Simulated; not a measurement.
Zr16O31F (charge +1): single-point calculation (part 3 of 3)

Zr16O31F (defect cell, 48 atoms in the cell, total charge +1); DFT PBE, scalar-relativistic, plane waves, PAW, spin-polarised; cutoff 420 eV, 2×2×1 k-mesh, Gaussian smearing of 0.05 eV, collinear spins. The structure derives from a Materials Project entry.

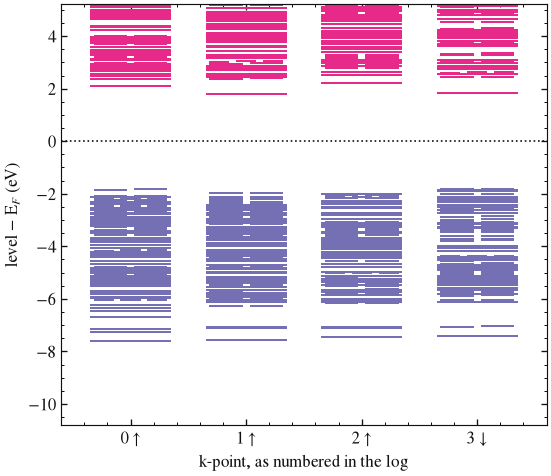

**Figure 1.** Kohn–Sham levels near the Fermi level (dotted) at the few k-points that the log prints; levels within 0.02 eV of each other stand side by side. Among these points the highest filled and lowest empty levels are 3.61 eV apart, which is the gap on the mesh.

Time and hardware: the run behind this took 93 s of wall time on 4 threads of Intel Xeon 6975P-C (Granite Rapids). Shared host; development build.
